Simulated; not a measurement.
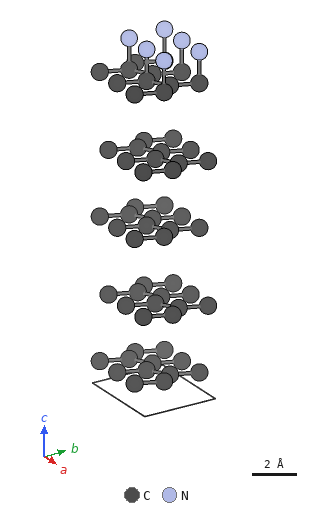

Starting structure of a slab of composition C₁₀N (cut from the Fmmm phase). Style: ball-and-stick. Shown: the 3 × 2 repeat of the cell, outlined in the plane, without the vacuum, slightly off an axis.

Case: N put at a top C site. The slab is the (0 0 1) face of C with N on it. 4 atoms are held fixed.

These are results of DFT PBE+D3(BJ), scalar-relativistic, plane waves, PAW, not measurements.

Input
```yaml
crystal:
  lattice:
    - [2.4655379968, 0.0, 0.0]
    - [-1.2327689984, 2.1341461181, 0.0]
    - [0.0, 0.0, 32.5979680033]
  atoms:
    - { symbol: C, position: [0.0833101796, 0.1666203592, 0.2607524494] }
    - { symbol: C, position: [0.4166898204, 0.8333796408, 0.2607524494] }
    - { symbol: C, position: [0.5833101796, 0.1666203592, 0.3650391026] }
    - { symbol: C, position: [0.9166898204, 0.8333796408, 0.3650391026] }
    - { symbol: C, position: [0.0833101796, 0.1666203592, 0.4693232413] }
    - { symbol: C, position: [0.4166898204, 0.8333796408, 0.4693232413] }
    - { symbol: C, position: [0.5833101796, 0.1666203592, 0.5736098945] }
    - { symbol: C, position: [0.9166898204, 0.8333796408, 0.5736098945] }
    - { symbol: C, position: [0.0833101796, 0.1666203592, 0.6778940332] }
    - { symbol: C, position: [0.4166898204, 0.8333796408, 0.6778940332] }
    - { symbol: "N", position: [0.4166898204, 0.8333796408, 0.7232956361] }
basis:
  ecutwfc: 420
kpoints:
  mp_grid: { grid: [12, 12, 1] }
hamiltonian:
  xc: pbe
  dispersion: d3bj
scf:
  occupations: { method: gaussian, width: 0.1 }
output:
  forces: true
  eigenvalues: true
  write_density: true
  write_potential: true
  elf: true
  volumetric_format: npy
relax:
  adjacent_minimum: "off"
  f_tol: 0.03
  max_steps: 70
  constraints: [{ sites: [0, 1, 2, 3] }]
efield:
  axis: 3
  dipole_correction: true
  ramp_width: 0.04
```

Command:
```bash
dft run input.yaml --threads 1 --pin off --max-ram 2560MiB --backend cpu --events-out ev --progress --plain --runs-dir out
```

Predict the outcome.

Answer. Over 12 geometry steps the energy falls by 0.509 eV per cell of the calculation. The largest force component goes from 2.8 to 0.027 eV/Å. The forces were under the threshold at step 7 (counted from 0), but the run went on from there. The largest moves, 0.50 Å, are those of C7 and C8. C7 goes at 83° to the normal (−c side). Largest moves by element: C 0.50 Å, N 0.26 Å. The cell doesn't change. Some distances before and after: C9–C10 1.423 → 1.458 Å, C10–N11 1.480 → 1.455 Å. Among the angles between lasting bonds that change: C9–C10–N11 90.0° → 102.7°, C10–C9–C10 120.0° → 115.3°. Cost: 4.3 min on 1 thread of Intel(R) Xeon(R) Platinum 8488C (Sapphire Rapids) (shared host), peak memory 0.6 GiB.

The end point in the same view:

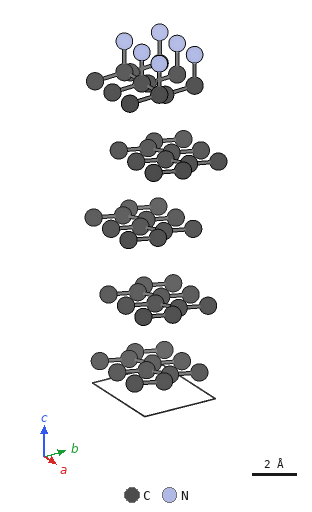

Limits of the set-up: the cell has an odd number of electrons but was run without spin polarisation; the periodic images lie only 2.5 Å apart, so the values are limited by the cell's size.
